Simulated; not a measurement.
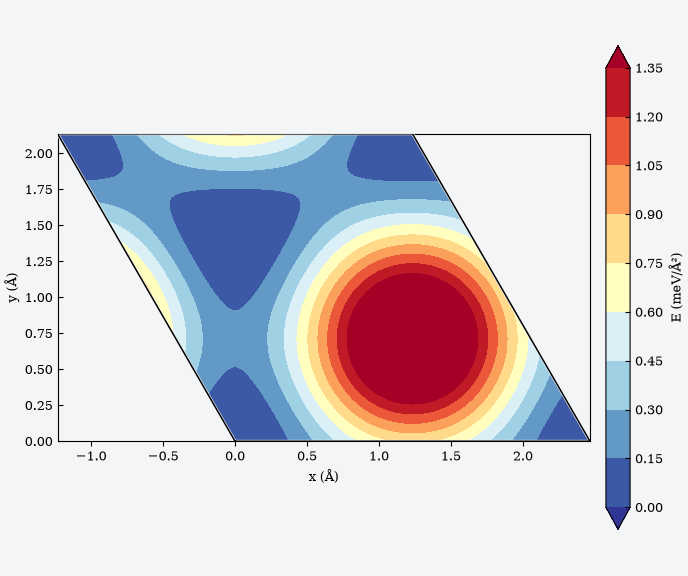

Energy landscape of a bilayer of two C sheets, the upper one turned by 180 degrees about the normal (4 atoms in the cell). 
- The upper layer of a bilayer is slid over the lower one; relaxed at each slide: nothing; the origin of the map has C3 above C1; the distance between the facing planes is held at 3.56 Å.
- Places are given modulo a cell vector. The map is drawn in real space over the plane of the slide.
- Grid: 6 × 6 points; 7 points were computed and 29 follow by symmetry.
- All energies are given in meV/Å² relative to the lowest grid point.
- At a held distance the lowest stacking need not be the one that binds best once the distance relaxes.
- Computed with an electronic-structure code, DFT PBE+D3(BJ), scalar-relativistic, plane waves, PAW. Settings: cutoff 420 eV, k-mesh 15×15×1, gaussian smearing 0.1 eV, no spin polarisation.

Drawn: filled contours, the outline of one cell of the plane, one colour for all values above the top of the scale. Between grid points the surface is interpolated. 

Describe this landscape.

The lowest grid point is at (0/6, 0/6) of the cell vectors; the map holds 2 wells of about this depth. It is the only kind of minimum in the scanned range. The highest grid point, (4/6, 2/6) of the cell vectors, lies 1.91 meV/Å² above the lowest. On the interpolated surface the easiest way out of the lowest well to a well of about the same depth near (2/6, 4/6) of the cell vectors passes a barrier of about 0.18 meV/Å². Facing atoms of the upper layer at the lowest point: C above C, C above a hollow; at the highest: C above C.

Grid values (meV/Å²):

| second ↓, first → | 0/6 | 1/6 | 2/6 | 3/6 | 4/6 | 5/6 |
| --- | --- | --- | --- | --- | --- | --- |
| 5/6 | 0.17 | 0.18 | 0.17 | 0.17 | 0.18 | 0.17 |
| 4/6 | 0.56 | 0.17 | 0.00 | 0.17 | 0.56 | 0.77 |
| 3/6 | 0.77 | 0.17 | 0.17 | 0.77 | 1.44 | 1.44 |
| 2/6 | 0.56 | 0.18 | 0.56 | 1.44 | 1.91 | 1.44 |
| 1/6 | 0.17 | 0.17 | 0.77 | 1.44 | 1.44 | 0.77 |
| 0/6 | 0.00 | 0.17 | 0.56 | 0.77 | 0.56 | 0.17 |

The input of one point:

```yaml
crystal:
  lattice:
    - [2.4656524409, 0.0, 0.0]
    - [-1.2328262205, 2.1353176508, 0.0]
    - [0.0, 0.0, 17.5000663883]
  atoms:
    - { symbol: C, position: [0.6666666667, 0.3333333333, 0.2571437784] }
    - { symbol: C, position: [0.3333333333, 0.6666666667, 0.2571418816] }
    - { symbol: C, position: [0.6666666667, 0.3333333333, 0.4605734749] }
    - { symbol: C, position: [1.0, 0.0, 0.4605715781] }
basis:
  ecutwfc: 420
kpoints:
  mp_grid: { grid: [15, 15, 1] }
hamiltonian:
  xc: pbe
  pseudopotentials: { kind: paw, paw: { folder: soft_1 } }
  dispersion: d3bj
scf:
  occupations: { method: gaussian, width: 0.1 }
output:
  forces: true
  eigenvalues: true
efield:
  axis: 3
  dipole_correction: true
  ramp_width: 0.04
```

Each point was launched as `dft run input.yaml --threads 1 --pin off --max-ram 3072MiB --backend cpu --events-out ev --progress --plain --runs-dir out`. Time for the 7 points that were run: 2 min on 1 thread of Arm Neoverse N1, on a shared host.
